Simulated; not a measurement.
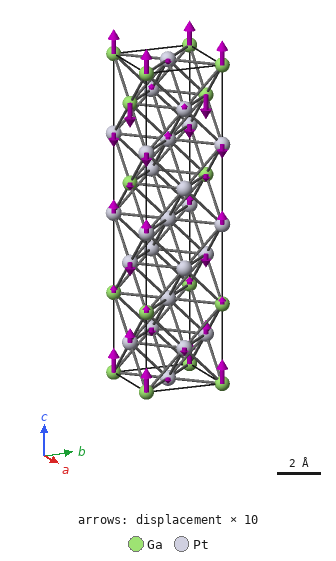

A relaxation of an interface cell of composition GaPt3. The starting structure is drawn; purple arrows show the displacements (the part carried along by the change of the cell is left out), 10 times their true length.

The picture is a ball-and-stick view of the cell of the calculation, seen slightly off an axis.

Case: antiphase boundary on (0 0 1), shift by [0.5, 0, 0.5] of the cube.

Computed with DFT PBEsol, scalar-relativistic, plane waves, PAW.

Input file:
```yaml
crystal:
  lattice:
    - [3.8899667467, 0.0, 0.0]
    - [0.0, 3.8899667467, 0.0]
    - [0.0, 0.0, 15.5598669869]
  atoms:
    - { symbol: Ga, position: [0.0, 0.0, 0.0] }
    - { symbol: Pt, position: [0.0, 0.5, 0.125] }
    - { symbol: Pt, position: [0.5, 0.5, 0.0] }
    - { symbol: Pt, position: [0.5, 0.0, 0.125] }
    - { symbol: Ga, position: [0.0, 0.0, 0.25] }
    - { symbol: Pt, position: [0.0, 0.5, 0.375] }
    - { symbol: Pt, position: [0.5, 0.5, 0.25] }
    - { symbol: Pt, position: [0.5, 0.0, 0.375] }
    - { symbol: Pt, position: [0.0, 0.0, 0.5] }
    - { symbol: Pt, position: [0.0, 0.5, 0.625] }
    - { symbol: Pt, position: [0.5, 0.5, 0.5] }
    - { symbol: Ga, position: [0.5, 0.0, 0.625] }
    - { symbol: Pt, position: [0.0, 0.0, 0.75] }
    - { symbol: Pt, position: [0.0, 0.5, 0.875] }
    - { symbol: Pt, position: [0.5, 0.5, 0.75] }
    - { symbol: Ga, position: [0.5, 0.0, 0.875] }
basis:
  ecutwfc: 420
kpoints:
  mp_grid: { grid: [10, 10, 3] }
hamiltonian:
  xc: pbesol
scf:
  occupations: { method: gaussian, width: 0.1 }
output:
  forces: true
  stress: true
  eigenvalues: true
  populations: true
  write_density: true
  write_potential: true
  elf: true
  volumetric_format: npy
relax:
  adjacent_minimum: "off"
  f_tol: 0.02
  max_steps: 45
  cell: { fix: [a, b, alpha, beta, gamma], stress_tol: 0.1 }
```

Launched with:
```bash
dft run input.yaml --threads 4 --pin off --max-ram 9216MiB --backend cpu --events-out ev --progress --plain --runs-dir out
```

Which element moves most?

Gallium: up to 0.12 Å, against 0.07 Å for platinum.

What did the optimiser do to the structure, and how much energy did it gain?

The largest moves relative to the cell, 0.12 Å, are those of Ga1 and Ga16. Ga1 goes along +c. Largest moves by element: Ga 0.12 Å, Pt 0.07 Å. Cell: a = b unchanged at 3.890 Å, c 15.560 → 15.681 Å (+0.8 %). Volume +0.8 %. Some distances before and after: Ga1–Ga16 2.751 → 2.936 Å, Pt8–Pt9 2.751 → 2.857 Å, Ga1–Pt2 2.751 → 2.651 Å, Pt13–Pt14 2.751 → 2.831 Å. The energy falls by 0.199 eV per cell of the calculation in 4 accepted moves (5 points after the start). The largest force component goes from 0.88 to 0.008 eV/Å. Pressure: 1.10 GPa at the start and −0.46 GPa at the end. The SCF was repeated once at an unchanged geometry on a basis and grid sized afresh for the cell, which shifted the energy by 0.8 meV per cell of the calculation at most.

Run time: the PBEsol cell relaxation behind this (16 atoms in its input) took 11 min of wall time on 4 threads of Arm Neoverse N1, with a peak memory of 2.3 GiB. The host was shared, so the time is rough. The program was a development build.
